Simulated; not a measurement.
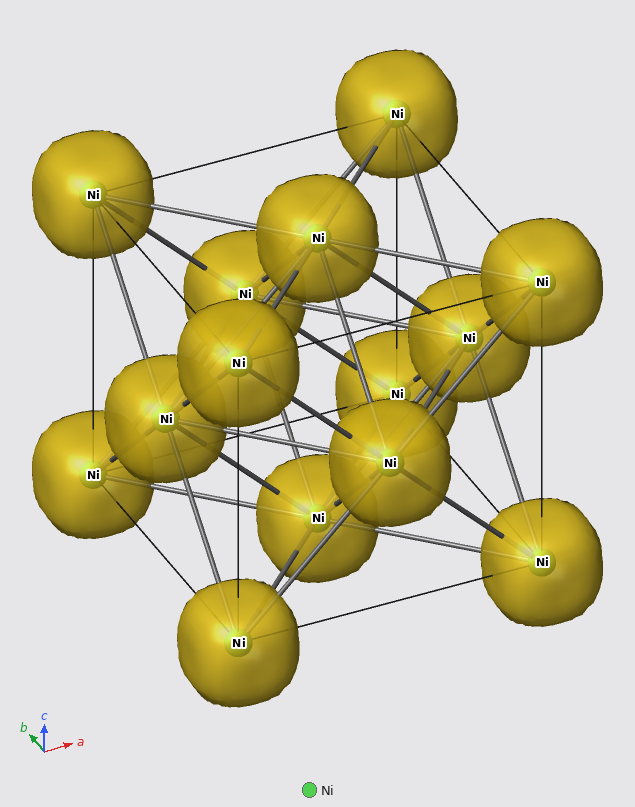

*Ni. Isosurface of the spin density (up minus down) at +0.1 e/Å³ (yellow), seen at an oblique angle. Sticks mark near contacts.*

Space group Fm-3m; changed on purpose from its base cell (strain +0.080 along x and y, +0.080 along z, atoms carried along); computed pressure about −26 GPa in this cell; spin-polarised.

These are results of DFT PBE, scalar-relativistic, plane waves, PAW, not measurements.

In a PAW calculation such maps are meaningful between the atoms, not at the nuclei.

```
Ni
1.0
     3.80000    0.00000    0.00000
     0.00000    3.80000    0.00000
     0.00000    0.00000    3.80000
Ni
4
Direct
  0.00000 0.00000 0.00000
  0.50000 0.50000 0.00000
  0.50000 0.00000 0.50000
  0.00000 0.50000 0.50000
```

Question: Which atoms carry the moments, and with what signs?

Answer: The largest spin moments sit on Ni: +0.8 μB (×4) in one cell of 4 atoms: parallel main moments, as they must be, since the calculation's own cell holds one magnetic site. The cell of the calculation (1 atoms) carries 0.7 μB of net spin moment.

Cost: the PBE single point behind this took 19 s (wall time) on 2 threads of Intel Xeon at 2.7 GHz, with a peak memory of 0.57 GiB. The command was `dft run input.yaml --threads 2 --pin off --max-ram 5120MiB --backend cpu --events-out ev --progress --plain --runs-dir out`. The host was shared, and the program was a development build.
